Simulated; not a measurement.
# Calculations on Cu2O

### Relaxation

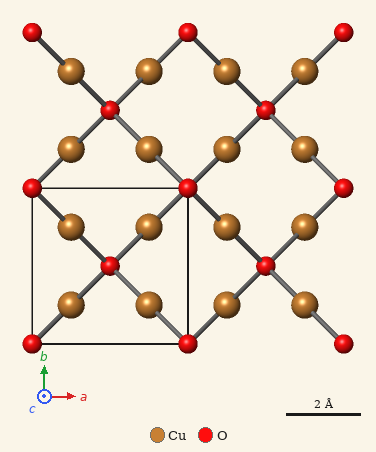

Starting structure of crystalline Cu2O (set up in Pn-3m). The picture is a ball-and-stick view of the cell of the calculation, repeated 2 × 2 × 1 with one cell outlined, seen along the c axis.

All numbers below come from DFT PBEsol, scalar-relativistic, plane waves, PAW.

Input file:
```yaml
crystal:
  lattice:
    - [4.26, 0.0, 0.0]
    - [0.0, 4.26, 0.0]
    - [0.0, 0.0, 4.26]
  atoms:
    - { symbol: Cu, position: [0.25, 0.25, 0.25] }
    - { symbol: Cu, position: [0.25, 0.75, 0.75] }
    - { symbol: Cu, position: [0.75, 0.75, 0.25] }
    - { symbol: Cu, position: [0.75, 0.25, 0.75] }
    - { symbol: O, position: [0.0, 0.0, 0.0] }
    - { symbol: O, position: [0.5, 0.5, 0.5] }
basis:
  ecutwfc: 420
kpoints:
  mp_grid: { grid: [8, 8, 8] }
hamiltonian:
  xc: pbesol
scf:
  occupations: { method: gaussian, width: 0.02 }
output:
  forces: true
  stress: true
  eigenvalues: true
relax:
  adjacent_minimum: "off"
  f_tol: 0.005
  max_steps: 80
  cell: { stress_tol: 0.05 }
```

Run as
```bash
dft run input.yaml --threads 1 --pin off --max-ram 2560MiB --backend cpu --events-out ev --progress --plain --runs-dir out
```

Predict the outcome.

Answer. The atoms keep their places relative to the cell (all moves are under 0.005 Å). The volume changes by −2.6 %, with a = b = c 4.260 → 4.222 Å (−0.9 %). Some distances before and after: Cu1–O5 1.845 → 1.828 Å. The space group stays Pn-3m (No. 224). Over 4 accepted moves (6 points after the start) the energy falls by 3.6 meV per atom. All forces vanish by symmetry, so only the cell relaxes. Pressure: −3.27 GPa at the start and 0.00 GPa at the end. The SCF was repeated twice at an unchanged geometry on a basis and grid sized afresh for the cell, which shifted the energy by 0.7 meV per atom at most. The run took 37 s on 1 thread of Oxide Virtual Turin-like Processor (Zen 5) (shared host), peak memory 0.46 GiB.

After the run, drawn alike:

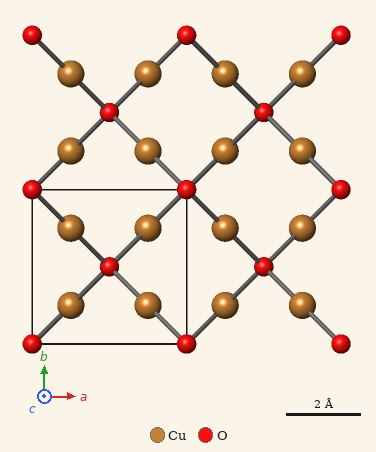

### Scan

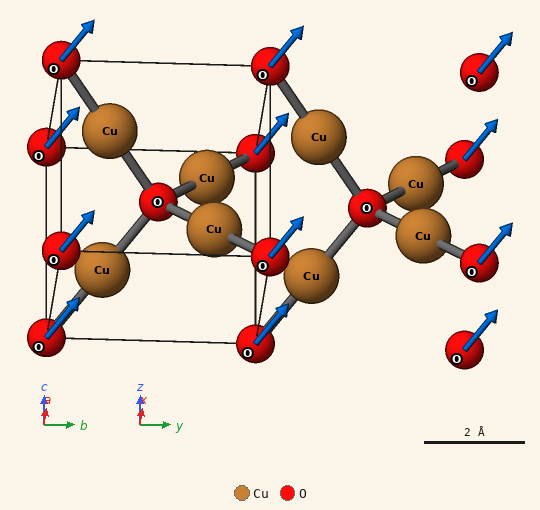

Solid Cu$_{2}$O (Pn-3m): O5 (one in each cell of 6 atoms) is moved along Cartesian [1 1 1], all else fixed. The picture shows the reference cell. The blue arrows give the direction of positive displacement. Style: ball-and-stick. Shown: the cell of the calculation, repeated 1 × 2 × 1 with one cell outlined, from a free direction.

Level of theory: DFT PBEsol, scalar-relativistic, plane waves, PAW. (plane-wave cutoff 420 eV; k-point mesh 8 × 8 × 8; occupations gaussian; smearing width 0.05 eV; no spin polarisation). Energies (free energies at the smearing named) are counted from the relaxed crystal.

The input:
```yaml
crystal:
  lattice:
    - [4.2223527961, 0.0, 0.0]
    - [0.0, 4.2223527961, 0.0]
    - [0.0, 0.0, 4.2223527961]
  atoms:
    - { symbol: Cu, position: [0.25, 0.25, 0.25] }
    - { symbol: Cu, position: [0.25, 0.75, 0.75] }
    - { symbol: Cu, position: [0.75, 0.75, 0.25] }
    - { symbol: Cu, position: [0.75, 0.25, 0.75] }
    - { symbol: O, position: [0.0, 0.0, 0.0] }
    - { symbol: O, position: [0.5, 0.5, 0.5] }
basis:
  ecutwfc: 420
kpoints:
  mp_grid: { grid: [8, 8, 8] }
hamiltonian:
  xc: pbesol
scf:
  occupations: { method: gaussian, width: 0.05 }
output:
  forces: true
  stress: true
  eigenvalues: true
  write_density: true
  write_potential: true
  elf: true
  volumetric_format: npy
```

Run as
```bash
dft run input.yaml --threads 1 --pin off --max-ram 2560MiB --backend cpu --events-out ev --progress --plain --runs-dir out
```

**Predict the energy profile (the displacement: −0.10, −0.08, −0.06, −0.04, −0.02, 0.00, 0.04, 0.06, 0.08, 0.10 Å).**

| displacement (Å) | energy change (meV/cell) |
| --- | --- |
| −0.10 | 77.0 |
| −0.08 | 50.9 |
| −0.06 | 29.5 |
| −0.04 | 13.5 |
| −0.02 | 3.5 |
| 0.00 | 0.0 |
| 0.04 | 15.3 |
| 0.06 | 35.6 |
| 0.08 | 65.5 |
| 0.10 | 105.7 |

Of the computed points the lowest is at the displacement 0.00 Å, 0.0 meV/cell. At the ends of the scan the energy is 77.0 meV/cell (−0.10 Å) and 105.7 meV/cell (0.10 Å). The curvature at zero is about 18 eV/Å². The well is lopsided: at ±0.10 Å the energy is 1.4 times higher on the positive side. At the highest point the shortest interatomic distance is 1.73 Å, against 1.83 Å in the reference. The distortion takes the space group from Pn-3m to R3m.

As a plot:

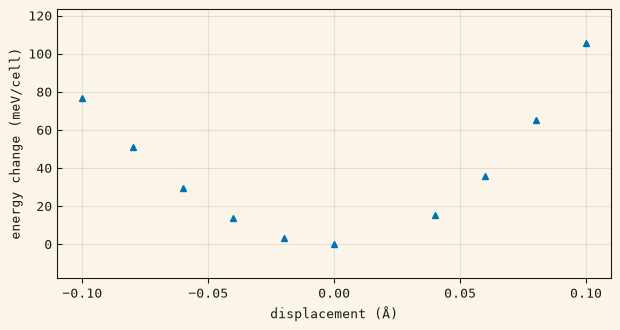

### Scan

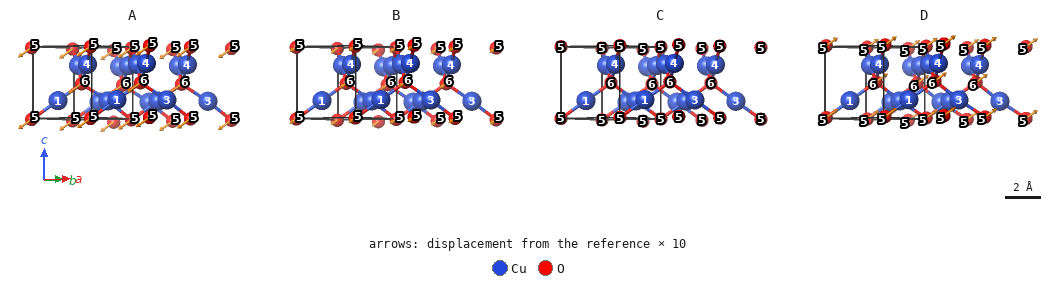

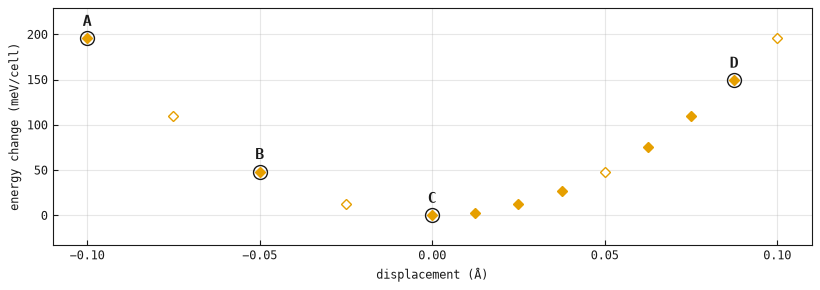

A scan of solid Cu$_{2}$O (Pn-3m): the whole O sublattice is shifted rigidly, towards the nearest copy of atom 1 (Cu) at 1.828 Å, all else fixed. The lettered frames are marked on the plot. Hollow markers are points alike by symmetry, not computed again. Style: ball-and-stick. Shown: the cell of the calculation, repeated 2 × 2 × 1 with one cell outlined, from a free direction. Orange arrows: displacements from the reference.

Theory: DFT PBEsol, scalar-relativistic, plane waves, PAW. (plane-wave cutoff 420 eV; k-point mesh 8 × 8 × 8; occupations gaussian; smearing width 0.05 eV; no spin polarisation). Energies (free energies at the smearing named) are counted from the relaxed crystal.

Question: Describe the profile.

Answer: Of the computed points the lowest is at the displacement 0.00 Å, 0.0 meV/cell. At the ends of the scan the energy is 195.6 meV/cell (−0.10 Å) and 195.6 meV/cell (0.10 Å). The curvature at zero is about 39 eV/Å² per cell. The well is symmetric. At the highest point the shortest interatomic distance is 1.73 Å, against 1.83 Å in the reference. The distortion takes the space group from Pn-3m to R3m.
